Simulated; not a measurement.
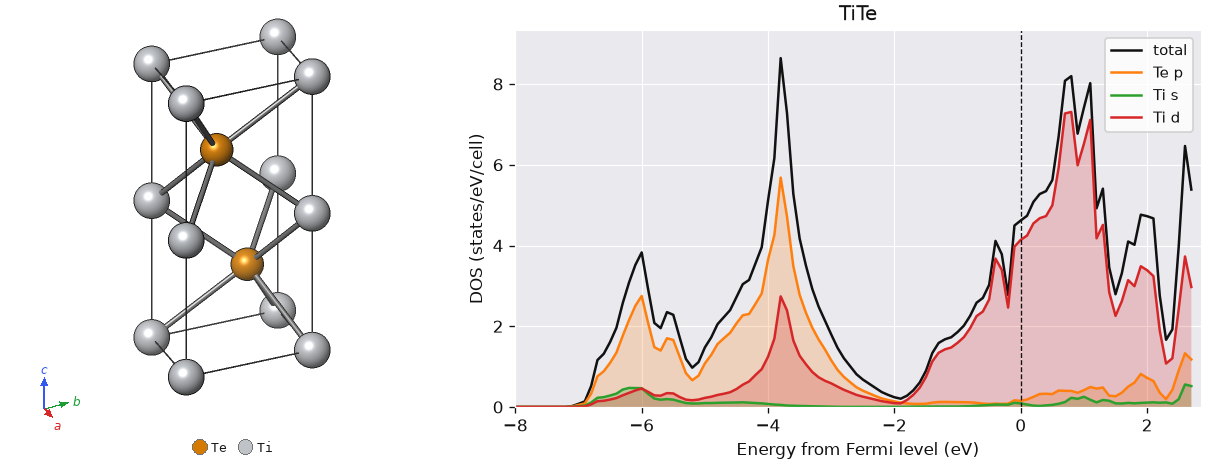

Density of states of NiAs-type TiTe, space group P6_3/mmc (No. 194), 4 atoms in the cell (a = 3.842 Å, c = 6.403 Å (hexagonal axes)), beside the structure. Method: PBEsol, built-in PAW, no spin polarisation, no spin-orbit coupling, 8×8×4 k mesh in the self-consistent step, 420 eV cutoff, Fermi-Dirac smearing of 0.05 eV. Energies are counted from the Fermi level. The partial curves are projected on Löwdin-orthogonalised atomic shells.

It is a metal. The density of states at the Fermi level is about 4.3 per eV and cell (mean within 0.25 eV), or 1.1 per atom. By projected weight, the states within 0.3 eV of the Fermi level are Ti d almost alone.

The density of states comes from the program's own step for it, whose mesh and broadening can differ from those of the self-consistent step. Spin-orbit coupling is left out, which matters for Te. The PAW data sets were made with another functional. The k mesh is thin for a metal, so its Fermi level is uncertain. The cell is at 3 GPa in this functional.

Timing: the run behind this (4 atoms in its input) took 6.5 s (wall time) on 2 threads of Intel Xeon Platinum 8259CL (Skylake/Cascade Lake), with a peak memory of 0.45 GiB. The host was shared, so the time is rough. The program was a development build.
